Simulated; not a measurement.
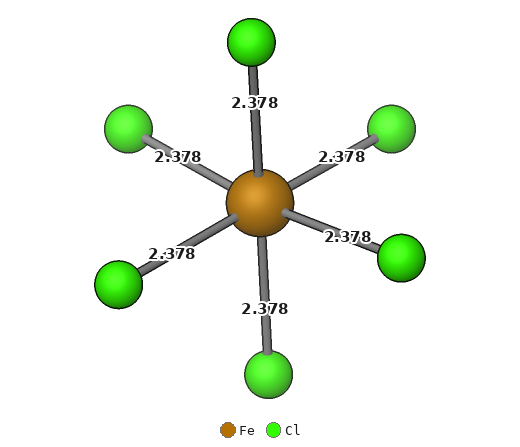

The surroundings of site Fe1 (at 0.000, 0.000, 0.333) in FeCl₃ (R-3), with bond lengths in Å.

Origin of the cell: the input geometry of an electronic-structure calculation (not necessarily at equilibrium).

```
CELL_PARAMETERS angstrom
6.06500 0.00000 0.00000
-3.03250 5.25244 0.00000
0.00000 0.00000 17.42001
ATOMIC_POSITIONS crystal
Fe 0.00000 0.00000 0.33333
Fe 0.66667 0.33333 0.00000
Cl 0.35800 0.00000 0.07800
Cl 0.00000 0.35800 0.07800
Cl 0.64200 0.64200 0.07800
Cl 0.30867 0.33333 0.25533
Cl 0.66667 0.97533 0.25533
Cl 0.02467 0.69133 0.25533
Fe 0.66667 0.33333 0.66666
Fe 0.33333 0.66667 0.33334
Cl 0.02467 0.33333 0.41133
Cl 0.66667 0.69133 0.41133
Cl 0.30867 0.97533 0.41133
Cl 0.97533 0.66667 0.58867
Cl 0.33333 0.30867 0.58867
Cl 0.69133 0.02467 0.58867
Fe 0.33333 0.66667 0.00000
Fe 0.00000 0.00000 0.66667
Cl 0.69133 0.66667 0.74467
Cl 0.33333 0.02467 0.74467
Cl 0.97533 0.30867 0.74467
Cl 0.64200 0.00000 0.92200
Cl 0.00000 0.64200 0.92200
Cl 0.35800 0.35800 0.92200
```

Bond valence s = exp((R0 − d)/b), R0 fitted to published crystal structures with b = 0.37 Å; R0 in Å: Fe3+–Cl 2.086.

### Calculate the bond-valence sum of Fe1 from the bonds drawn.

6 × 0.454 = 2.73 v.u., against a formal valence of 3: underbonded (bonds long for this ion) by 0.27.

### And over the whole structure?

```
site              x, y, z  formal valence  bond-valence sum  difference
 Fe1  0.000, 0.000, 0.333              +3              2.74       -0.26
 Cl1  0.358, 0.000, 0.078              −1              0.91       -0.09
```

These sums include all anions within 5 Å. The global instability index (root mean square of the differences over all atoms) is 0.15 v.u.: moderate strain, common in real structures. The cell was not relaxed for this table, and a volume that is off by a few per cent shifts all sums together.

Cost: the calculation behind this (8 atoms in its input) took 28 s of wall time on 2 threads (processor not recorded). The program was a development build.
